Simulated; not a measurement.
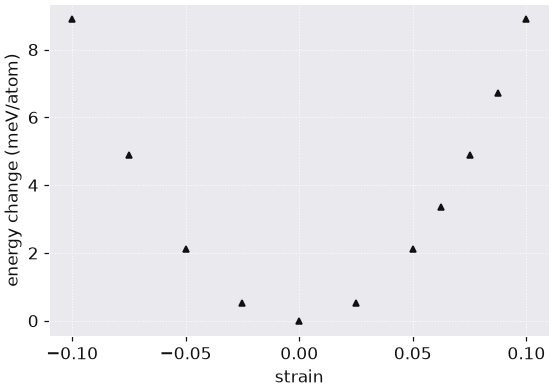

The picture above shows the energy change against strain for HgF, space group I4/mmm (No. 139).

Structure:
```
CELL_PARAMETERS angstrom
-1.83000 1.83000 5.45000
1.83000 -1.83000 5.45000
1.83000 1.83000 -5.45000
ATOMIC_POSITIONS crystal
Hg 0.11100 0.11100 0.00000
Hg 0.88900 0.88900 0.00000
F 0.32300 0.32300 0.00000
F 0.67700 0.67700 0.00000
```

How it was computed, with an electronic-structure code: homogeneous strain of a crystal along one Voigt pattern with engineering shear, fractional coordinates fixed, by plane-wave density functional theory with PAW datasets, free energies less that of the undisturbed cell, pressure positive in compression; scalar-relativistic. Level: r2SCAN, no spin polarisation.

```csv
setting,value
wave cutoff,500 eV
k mesh,10×10×10
occupations,Gaussian
smearing width,0.05 eV
k shift,"(0, 0, 0) (mesh steps)"
start,as given
strain pattern,"(0, 0, 0, 0, 0, 1) (xx yy zz yz xz xy with engineering shear)"
```

The points at strain −0.075, −0.025, 0.05 and 0.1 follow from computed ones by symmetry.

From this curve and the settings, what does the calculation give for the tensile stress summed over the strain pattern, pressure and gap on the k mesh at the same points?

The tensile stress summed over the strain pattern rises from −1.666 GPa at strain −0.1000 to 1.666 GPa at 0.1000, and changes sign near 0.000. The pressure goes from 1.010 GPa at strain −0.1000 to 1.010 GPa at 0.1000, not monotonically, with a low of 0.197 GPa at 0.0000. The gap on the k mesh stays open and runs from 1.518 eV at strain −0.1000 to 1.518 eV at 0.1000, with its largest value, 1.632 eV, at 0.0000.

```tsv
strain	tensile stress summed over the strain pattern (GPa)	pressure (GPa)	gap on the k mesh (eV)
-0.1000	-1.666	1.010	1.518
-0.0750	-1.207	0.651	1.564
-0.0500	-0.785	0.398	1.601
-0.0250	-0.387	0.247	1.624
0.0000	0.000	0.197	1.632
0.0250	0.387	0.247	1.624
0.0500	0.785	0.398	1.601
0.0625	0.993	0.512	1.583
0.0750	1.207	0.651	1.564
0.0875	1.431	0.817	1.542
0.1000	1.666	1.010	1.518
```

Caveats: reference crystal is not relaxed.

Timing: 7 of the runs behind this (r2SCAN single point; inputs of 4 atoms) needed 45 to 80 s of wall time each (median 53 s), on one thread of Arm Neoverse V1. Launch command: `dft run input.yaml --threads 1 --pin off --max-ram 2560MiB --backend cpu --events-out ev --progress --plain --runs-dir out`. The hosts were shared, so the times are rough. The program was a development build.
